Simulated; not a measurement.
Structure data:

```yaml
crystal:
  lattice:
    - [5.45100, 0.00000, 0.00000]
    - [0.00000, 5.45100, 0.00000]
    - [0.00000, 0.00000, 5.45100]
  atoms:
    - { symbol: Al, position: [0.00000, 0.00000, 0.00000] }
    - { symbol: P, position: [0.25000, 0.25000, 0.25000] }
    - { symbol: Al, position: [0.00000, 0.50000, 0.50000] }
    - { symbol: P, position: [0.25000, 0.75000, 0.75000] }
    - { symbol: Al, position: [0.50000, 0.00000, 0.50000] }
    - { symbol: P, position: [0.75000, 0.25000, 0.75000] }
    - { symbol: Al, position: [0.50000, 0.50000, 0.00000] }
    - { symbol: P, position: [0.75000, 0.75000, 0.25000] }
```

**Say what kind of structure these coordinates give.**

Formula: AlP. It belongs to space group F-43m (No. 216) and has a face-centred cubic lattice. The prototype is zinc blende (sphalerite type). Cell content 4 Al, 4 P; Z = 4. The Al atoms are each bonded to four P in a tetrahedral arrangement at 2.36 Å. Around each P lie four Al in a tetrahedral arrangement at 2.36 Å. The bonds build a three-dimensional framework.

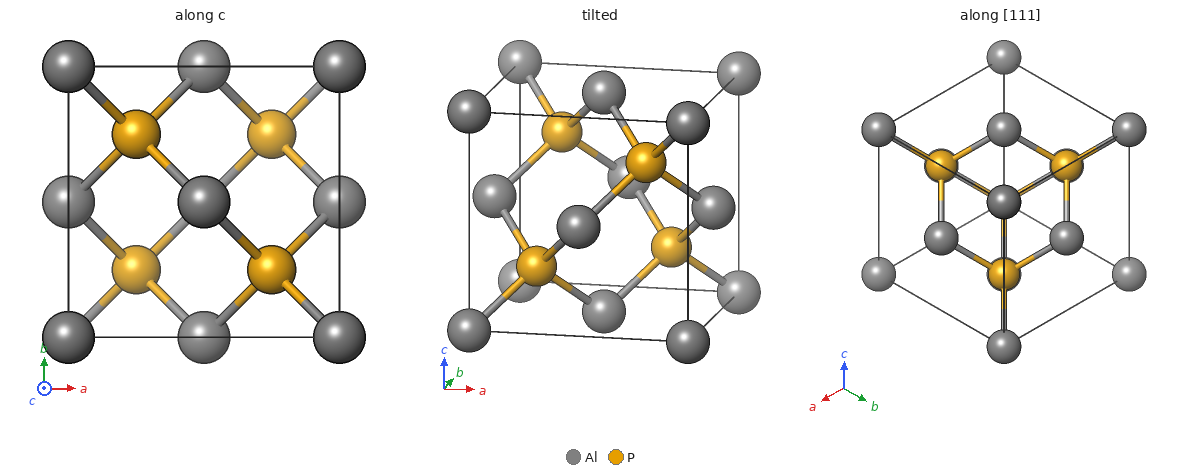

An orthographic ball-and-stick view of the structure, along the c axis, slightly off an axis and along [111]. The conventional unit cell is outlined; an atom on or near a face, edge or corner is repeated at each equivalent position.

It goes back to a structure as deposited in the Crystallography Open Database. Earlier steps of the study, as a rule a relaxation of our own, may have changed the cell and positions, so they can lie some per cent off the listed ones. The program was used for an electronic-structure calculation on it.

Cost: the run behind this (2 atoms in its input) took 11 s of wall time on one thread of Arm Neoverse V2, with a peak memory of 0.29 GiB. Command: `dft run input.yaml --threads 1 --pin off --max-ram 2048MiB --backend cpu --events-out ev --progress --plain --runs-dir out`. The host was shared, so the time is rough. The program was a development build.
